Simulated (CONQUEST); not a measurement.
**Converge calculation of PbO**

The run: converge calculation of PbO (P1, 4 atoms in the cell). Method and program: Kohn-Sham DFT of a periodic cell, LDA, PseudoDojo NC LDA, no spin polarisation (CONQUEST 1.3).

The structure derives from an entry of the Crystallography Open Database. It belongs to a series of runs on one base structure; here: grid_cutoff = 130.

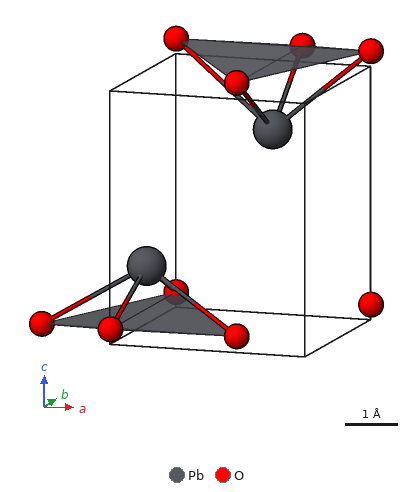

*The input geometry (polyhedral view of the cell of the calculation, seen slightly off an axis; polyhedra are completed across the faces of the cell).*

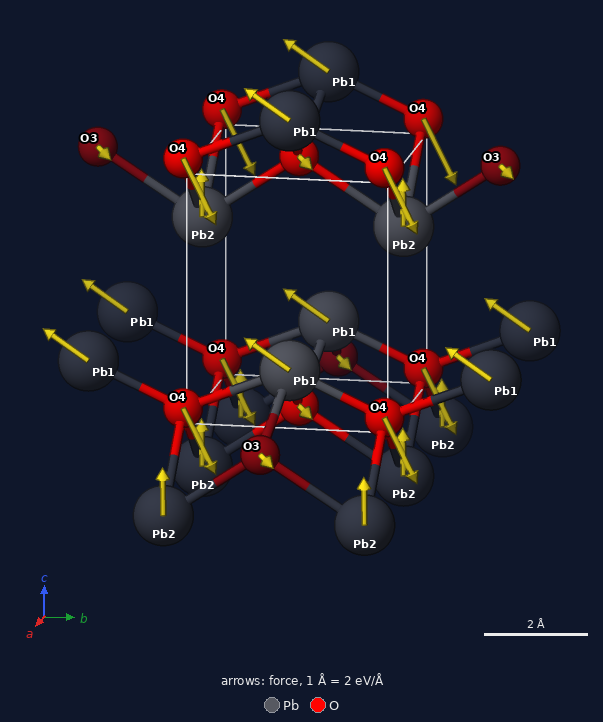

*Forces on the atoms as yellow arrows (ball-and-stick view of the cell of the calculation, seen slightly off an axis; neighbours outside the cell are drawn fainter; atoms are numbered from 1 in the order of the input).*

The largest act on O4 (2.97 eV/Å); Pb1 (2.23 eV/Å); Pb2 (1.96 eV/Å). The geometry is not a stationary point of this energy.

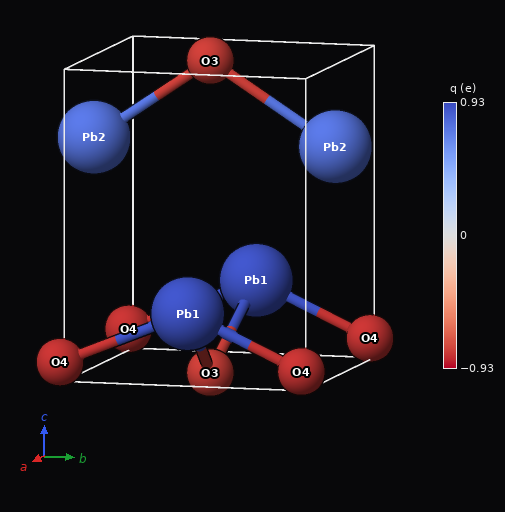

*Mulliken charges, as the colour of each atom (ball-and-stick view of the cell of the calculation, seen slightly off an axis; atoms are numbered from 1 in the order of the input).*

By element: Pb +0.74 to +0.89 and O −0.83 to −0.80 e.

These pictures come from the run below.

## Input file
```
IO.Title PbO
IO.Coordinates coords.dat
IO.FractionalAtomicCoords T
IO.Iprint 2
IO.Iprint_init 1
General.NumberOfSpecies 2
General.PseudopotentialType hamann
AtomMove.TypeOfRun static
AtomMove.FullStress T
Grid.GridCutoff 130
DM.SolutionMethod diagon
Diag.MPMesh T
Diag.GammaCentred T
Diag.MPMeshX 5
Diag.MPMeshY 5
Diag.MPMeshZ 4
Diag.kT 0.00183747
minE.SCTolerance 1e-6
SC.MaxIters 100
IO.AtomChargeOutput T
%block ChemicalSpeciesLabel
1 207.200 Pb
2 16.000 O
%endblock
```

Launch command:
```bash
OMP_NUM_THREADS=1 Conquest
```

## Output
```
Simulation cell dimensions:     7.5400 a0 x     7.5400 a0 x     9.4675 a0

      Atomic coordinates (a0)
         Atom         X         Y         Z  Species
            1    0.1149    3.8854    2.2200        1
            2    3.8039    7.4049    6.9032        1
            3    3.7361    3.4792    9.3581        2
            4    0.0644    7.4224    0.5892        2

         Monkhorst-Pack mesh:   5 x   5 x   4 gamma-centred
        This calculation includes non-local pseudopotentials,
         with a maximum core radius of      7.45175116

    Job title: PbO
    Job to be run: static calculation

    Ground state search:
      Support functions represented with PAO basis
      1:1 PAO to SF mapping
      Non-spin-polarised electrons
      Solving for the K matrix using diagonalisation
      Using Fermi-Dirac smearing

    Integration grid size:     40 x   40 x   60

    Integration grid spacing:  0.189 a0 x 0.189 a0 x 0.158 a0

    Number of species:  2
    --------------------------------------------------------
    |   #  mass (au)  Charge (e)  SF Rad (a0)  NSF  Label  |
    --------------------------------------------------------
    |   1    207.200      14.000        7.729   18  Pb     |
    |   2     16.000       6.000        5.090   13  O      |
    --------------------------------------------------------
          SCF tolerance:                 0.00000100
          SCF iterations:               100

    LibXC version:  6. 2. 2
    Using the LDA functional Slater exchange
    Using the LDA functional Perdew & Wang

           radial cut-off to be used is taken to be max PAO cut-off radius for this species:    7.451751

           greatest ang. mom. for making density from PAOs:  2

           radial cut-off to be used is taken to be max PAO cut-off radius for this species:    4.856058

           greatest ang. mom. for making density from PAOs:  2
    Minimum blocs/proc is     1500. Maximum blocs/proc is     1500
    set_atom_dens: In set_atomic_density, electrons :      40.000000000000
 matrix_size & matrix_size_padH =           62          62

    Screened ion int: energy:    -132.993339406853 Ha

    new_SC_potl: Starting.  Tolerance:  0.10000E-05

    PulayMixSC: Starting Pulay mixing, A_up =  0.500 A_dn =  0.500
    PulayMixSC: Spin non-polarised calculation.
          Harris-Foulkes Energy            :      -173.618176439019066 Ha
          (TS=0 as O(N) or entropic contribution is negligible)
          DFT Total Energy                 :      -173.100161541751277 Ha
          Total number of electrons        :        39.999999999999297
    PulayMixSC: Pulay iteration     1 residual:              0.73943E-02
          Harris-Foulkes Energy            :      -173.623427402471179 Ha
          GroundState Energy (E-(1/2)TS)   :      -173.623570188189063 Ha
          Free Energy (E-TS)               :      -173.623712973906919 Ha
          DFT Total Energy                 :      -172.723420474367146 Ha
          Total number of electrons        :        40.000013644599370
    PulayMixSC: Pulay iteration     2 residual:              0.10537E-01
          Harris-Foulkes Energy            :      -173.471686594673372 Ha
          (TS=0 as O(N) or entropic contribution is negligible)
          DFT Total Energy                 :      -173.458489319302203 Ha
          Total number of electrons        :        40.000018931899831
    PulayMixSC: Pulay iteration     3 residual:              0.11059E-02
          Harris-Foulkes Energy            :      -173.470532436978715 Ha
          GroundState Energy (E-(1/2)TS)   :      -173.470532501686449 Ha
          Free Energy (E-TS)               :      -173.470532566394184 Ha
          DFT Total Energy                 :      -173.451551993155590 Ha
          Total number of electrons        :        40.000027509959580
    PulayMixSC: Pulay iteration     4 residual:              0.16259E-02
          Harris-Foulkes Energy            :      -173.468309137701084 Ha
          GroundState Energy (E-(1/2)TS)   :      -173.468309225260214 Ha
          Free Energy (E-TS)               :      -173.468309312819343 Ha
          DFT Total Energy                 :      -173.459624435733531 Ha
          Total number of electrons        :        40.000030304157100
    PulayMixSC: Pulay iteration     5 residual:              0.97820E-03
          Harris-Foulkes Energy            :      -173.466616981683416 Ha
          (TS=0 as O(N) or entropic contribution is negligible)
          DFT Total Energy                 :      -173.466495616559598 Ha
          Total number of electrons        :        40.000030999317616
    PulayMixSC: Pulay iteration     6 residual:              0.86521E-04
          Harris-Foulkes Energy            :      -173.466577848030738 Ha
          (TS=0 as O(N) or entropic contribution is negligible)
          DFT Total Energy                 :      -173.466575490745583 Ha
          Total number of electrons        :        40.000031262740542
    PulayMixSC: Pulay iteration     7 residual:              0.21279E-04
          Harris-Foulkes Energy            :      -173.466577107863003 Ha
          (TS=0 as O(N) or entropic contribution is negligible)
          DFT Total Energy                 :      -173.466576893548847 Ha
          Total number of electrons        :        40.000031930676023
    PulayMixSC: Pulay iteration     8 residual:              0.53880E-05
          Harris-Foulkes Energy            :      -173.466577055880435 Ha
          (TS=0 as O(N) or entropic contribution is negligible)
          DFT Total Energy                 :      -173.466577051901822 Ha
          Total number of electrons        :        40.000032094650585
    PulayMixSC: Pulay iteration     9 residual:              0.86526E-06
    PulayMixSC: Reached SCF tolerance of  0.86526E-06 after      9 iterations
      | Number of electrons      =        40.000032
      |* band energy as 2Tr[K.H] =       -24.254778473223567 Ha
      |  screened ion-ion energy =      -132.993339406853096 Ha
      |  Ha correction           =        -0.494954225304595 Ha
      |  XC correction           =       -15.723484035641482 Ha
      |* Harris-Foulkes energy   =      -173.466577055880435 Ha
      |* DFT total energy        =      -173.466577051901822 Ha
      |  estimated accuracy      =        -0.000000003978613 Ha

    force: Forces on atoms (Ha/a0)
    force:  Atom   X              Y              Z
    force:     1  -0.0046092768  -0.0365271085   0.0227650701
    force:     2   0.0000387985  -0.0005555038   0.0381410794
    force:     3   0.0071781834   0.0120539106  -0.0087981501
    force:     4  -0.0026430002   0.0250810966  -0.0519722839

    force: Maximum force :        0.05197228(Ha/a0) on atom         4 in z direction
    force: Force Residual:        0.04165384 Ha/a0
    force: Total stress:          4.68107403     0.04846628     0.53975867 GPa
                             0.04846628    -6.44569194     2.99319771
                             0.53975867     2.99319771     4.82897767
    force: Average pressure:     -1.02145325 GPa

    force: Finished force
    get_E_and_F: Change in energy during last step of electronic optimisation:  0.51983E-07

    BIBLIOGRAPHY: Please consider citing the following references in the conquest.bib file

    CONQUEST:         Bowler2002pt, Miyazaki2004, Nakata2020
    Basis:            Bowler2019
    DM:               Bowler:2006xr
    Pseudopotentials: Hamann2013, Bowler2019
    XC references from LibXC:
      P. A. M. Dirac.,  Math. Proc. Cambridge Philos. Soc. 26, 376 (1930)
```

## File coords.dat
```
    7.5400072373     0.0000000000     0.0000000000
    0.0000000000     7.5400072373     0.0000000000
    0.0000000000     0.0000000000     9.4675278844
4
  0.0152440000   0.5153020000   0.2344820000 1 T T T
  0.5045000000   0.9820830000   0.7291410000 1 T T T
  0.4955090000   0.4614320000   0.9884390000 2 T T T
  0.0085430000   0.9844060000   0.0622350000 2 T T T
```

## Results in brief

| quantity | value |
| --- | --- |
| outcome | converged |
| space group (tolerance 0.01 Å) | P1 (1) |
| electrons treated | 40 |
| free energy | −4720.2660 eV |
| Fermi energy of the self-consistent step | −4.949 eV |
| gap on the k-point mesh | 1.12 eV |
| pressure | −1.02 GPa |
| largest force (length of the vector) | 2.971 eV/Å |
| hardware | 1 thread of AMD EPYC (Zen 3), 189 GiB of memory available, shared host |
| wall time | 2.4 min |
| peak memory | 0.61 GiB |

## Remarks

Spin–orbit coupling is left out, which matters for Pb.
